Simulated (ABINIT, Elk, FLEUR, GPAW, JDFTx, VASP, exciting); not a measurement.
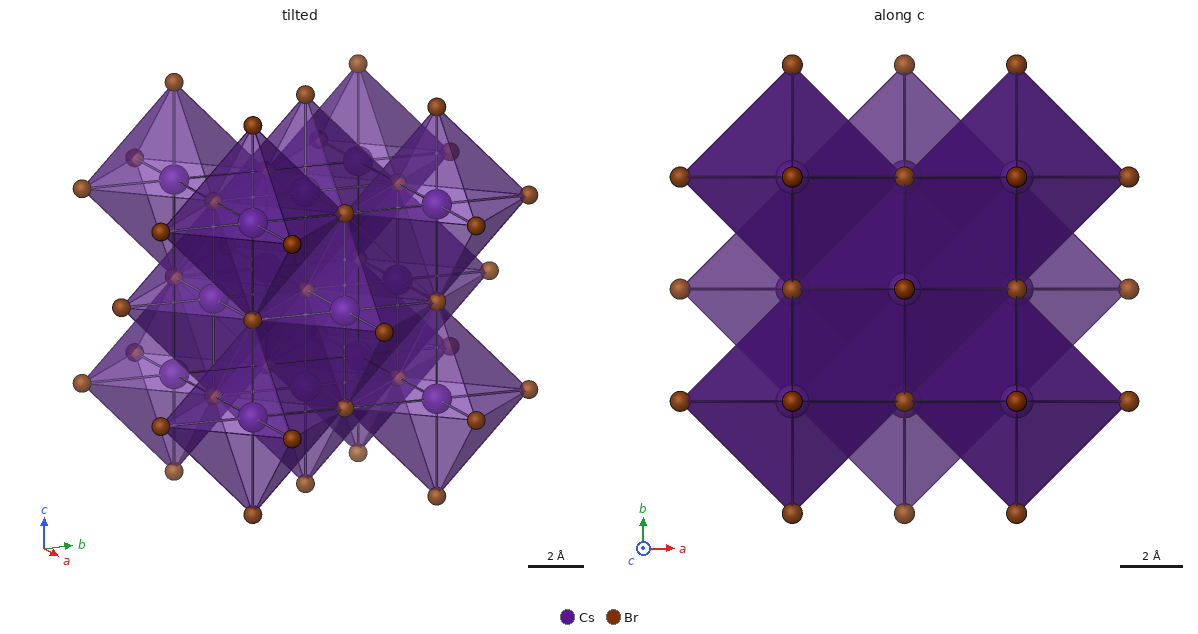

CsBr, rock salt (NaCl type), space group Fm-3m (No. 225), a = 7.322 Å, b = 7.322 Å, c = 7.322 Å, α = 90.00°, β = 90.00°, γ = 90.00°. Structure drawing (polyhedral), viewed slightly off an axis and along the c axis. One conventional unit cell is outlined, and atoms on its boundary appear in each equivalent place. Some neighbours outside the box are added. The cell is a structure listed in the Materials Project. It needn't be the stable form of this composition.

One fixed geometry in seven programs or potential sets. Alike in all runs: functional PBE; k mesh 6 × 6 × 6 on the run's cell of 2 atoms; occupations fermi-dirac, width 0.05 eV; no spin polarisation; no spin-orbit coupling. A dash marks a pressure that wasn't computed or isn't reliable.

```tsv
program	gap (eV)	pressure (GPa)
GPAW (PAW data 1.2.1)	4.34	0.3
ABINIT (JTH PAW PBE v2.0)	4.32	0.2
FLEUR (all-electron)	4.34	-
Elk (all-electron)	4.34	-
VASP (PBE potentials, release 64 Cs_sv, Br)	4.33	0.3
exciting (all-electron)	4.35	-
JDFTx (PseudoDojo 0.5 standard)	?	?
```

Estimate the row of JDFTx (PseudoDojo 0.5 standard).

A gap of 4.34 eV and a pressure of 0.3 GPa. The other rows span 4.32 to 4.35 eV and 0.2 to 0.3 GPa.

Is this cell larger or smaller than the equilibrium cell of this functional?

Smaller: all pressures given are positive (0.2 to 0.3 GPa), so its volume would grow, if only a little in a stiff crystal.

Gaps are the least found on the k-mesh, which can miss the band edges. Plane-wave pressures hold the error of each finite cutoff.

Notes on single rows: JDFTx (PseudoDojo 0.5 standard): the empty levels aren't tightly converged.

Wall time with 2 atoms in the input: PBE single point in GPAW, 18 s on one thread. The hosts were shared, so the times are rough.
